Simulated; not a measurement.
```cif
data_structure
_symmetry_space_group_name_H-M 'P 1'
_symmetry_Int_Tables_number 1
_cell_length_a 3.6678
_cell_length_b 3.6678
_cell_length_c 30.6344
_cell_angle_alpha 90.000
_cell_angle_beta 90.000
_cell_angle_gamma 90.000
_cell_volume 412.12
loop_
_atom_site_label
_atom_site_type_symbol
_atom_site_fract_x
_atom_site_fract_y
_atom_site_fract_z
_atom_site_occupancy
Sn1 Sn 0.99985 0.99985 0.45987 1
O1 O 0.99985 0.49985 0.50000 1
O2 O 0.49985 0.99985 0.50000 1
Sn2 Sn 0.49985 0.49985 0.54013 1
```

Changed on purpose from its base cell (biaxial strain -0.040, atoms relaxed).

All numbers below come from DFT PBE+D3(BJ), scalar-relativistic, plane waves, PAW.

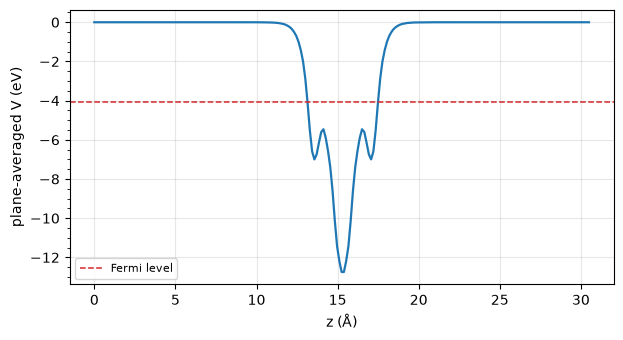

SnO (slab). Plane average of the electrostatic potential energy of an electron across the slab.

Core electrons are frozen (PAW), and the valence fields are smoothed inside the atomic spheres.

Question: How far above the Fermi level of the calculation is the vacuum level?

Answer: 4.1 eV. The slab has a gap, so where the Fermi level lies in it, or at its edge, is a convention, and this isn't a work function in the metallic sense.

Question: How thick is the slab, and how wide the vacuum?

Answer: The outermost nuclei are 2.5 Å apart, in 3 atomic planes; the rest of the cell's height, 28.2 Å, is vacuum.

Timing: the PBE+D3(BJ) relaxation behind this (4 atoms in its input) took 13 s (wall time) on 2 threads of Intel Xeon 6975P-C (Granite Rapids), with a peak memory of 0.64 GiB. Launch command: `dft run input.yaml --threads 2 --pin off --max-ram 5120MiB --backend cpu --events-out ev --progress --plain --runs-dir out`. The host was shared, so the time is rough. The program was a development build.
